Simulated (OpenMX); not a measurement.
**Energy of HfN along an even scaling of the cell**

System: HfN (2 atoms in the cell).
Method: Kohn-Sham DFT of a periodic cell, PBE, OpenMX 2013 PBE set, no spin polarisation (OpenMX 3.8.5).

The 7 runs differ only in the geometry, by an even scaling of the cell at fixed fractional positions. The structure derives from an entry of the Crystallography Open Database.

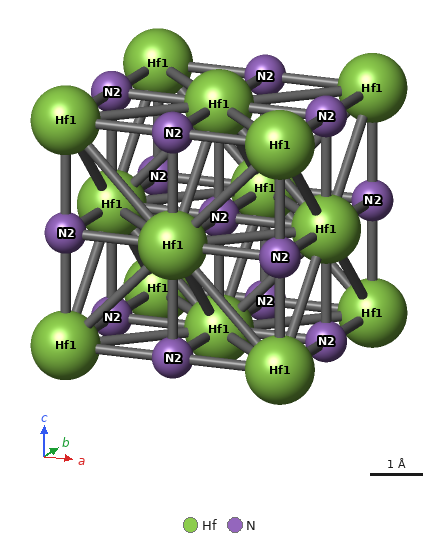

Figure 1. The structure of run 4 (ball-and-stick view of the cell 4 times as large as that of the calculation, set on its symmetry axes, seen slightly off an axis; atoms are numbered from 1 in the order of the input). An atom can appear more than once, as a periodic image.

### Input of run 4
```
System.CurrrentDirectory             ./
System.Name                          HfN
DATA.PATH                            ./DFT_DATA13
level.of.stdout                      1
level.of.fileout                     0
Species.Number                       2
<Definition.of.Atomic.Species
  Hf  Hf7.0-s3p2d2f1         Hf_PBE13
  N   N6.0-s2p2d1            N_PBE13
Definition.of.Atomic.Species>

Atoms.Number                         2
Atoms.SpeciesAndCoordinates.Unit     FRAC
<Atoms.SpeciesAndCoordinates
    1  Hf    0.0000000000    0.0000000000    0.0000000000   6.000  6.000
    2  N     0.5000000000    0.5000000000    0.5000000000   2.500  2.500
Atoms.SpeciesAndCoordinates>

Atoms.UnitVectors.Unit               Ang
<Atoms.UnitVectors
     0.0000000000    2.2560000000    2.2560000000
     2.2560000000    0.0000000000    2.2560000000
     2.2560000000    2.2560000000    0.0000000000
Atoms.UnitVectors>

scf.XcType                           GGA-PBE
scf.SpinPolarization                 off
scf.ElectronicTemperature            580.226
scf.energycutoff                     400.0
scf.maxIter                          100
scf.EigenvalueSolver                 band
scf.Kgrid                            11 11 11
scf.Mixing.Type                      rmm-diisk
scf.Init.Mixing.Weight               0.05
scf.Min.Mixing.Weight                0.001
scf.Max.Mixing.Weight                0.3
scf.Mixing.History                   25
scf.Mixing.StartPulay                8
scf.criterion                        1.0e-8
scf.stress.tensor                    on
MD.Type                              nomd
```

Command:
```bash
openmx HfN.dat -nt 1 > HfN.std
```

Run 5 has the same physical settings and fractional positions; its lattice vectors (Å) are:
```
   0.000000    2.270941    2.270941
   2.270941    0.000000    2.270941
   2.270941    2.270941    0.000000
```

### Results, with one run withheld

```tsv
run	volume per atom (Å³)	free energy per atom, from the lowest run given (meV)
1	10.793	64.24
2	11.023	32.91
3	11.252	11.76
4	11.482	0.00
5	11.712	?
6	11.941	0.73
7	12.171	11.67
```

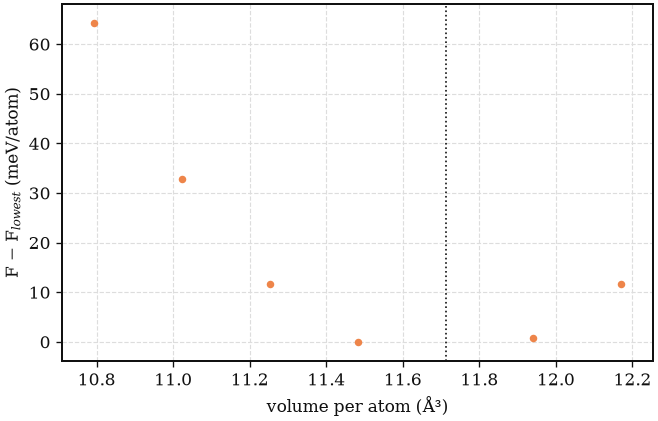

Figure 2. Free energy per atom of the runs given; the dotted line marks run 5.

Fit the runs given and predict run 5.

A cubic polynomial in V^(−2/3) (the Birch–Murnaghan form), fitted to the 6 runs given, misses them by at most 0.07 meV per atom. With x = V^(−2/3) − 0.19712 Å⁻², it reads F = 2.0589 + 3605.8 x + 5.9203e+05 x² + 3.0654e+05 x³ (meV per atom). At run 5 it gives −3.42 meV per atom, and the run itself gives −3.36. The fit has its minimum at 11.697 Å³ per atom, where V d²F/dV² gives 270 GPa: the bulk modulus at this level, since symmetry fixes the shape and the positions.

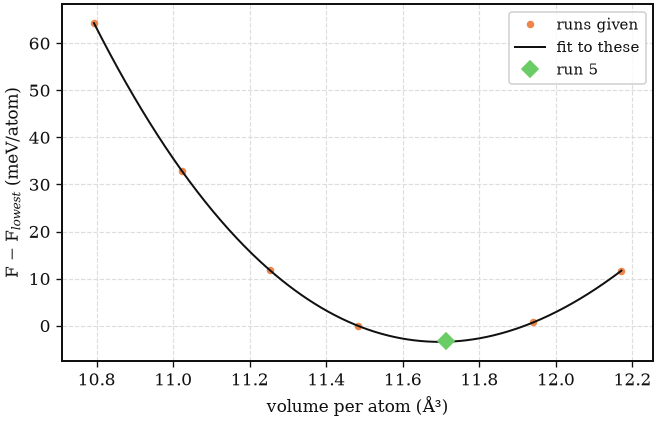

Figure 3. The fit and the withheld run.

### Some lines of the output (run 5)
```
[...]
  Cell_Volume =    158.068000875493 (Bohr^3)
        Total energy (Hartree) at MD = 1
   kloop=0
   kloop=1
   kloop=665
```

Notes: Spin–orbit coupling is left out, which matters for Hf. The cell holds an odd number of electrons but the run has no spin polarisation. With a small basis of atomic orbitals these values can differ much from converged plane-wave results.

Time and hardware: 7 timed runs behind this (PBE single point; inputs of 2 atoms) needed 1.7 to 2.2 min of wall time each (median 2.1 min), on one thread of Arm Neoverse V2. The hosts were shared with other jobs, which can slow a run.
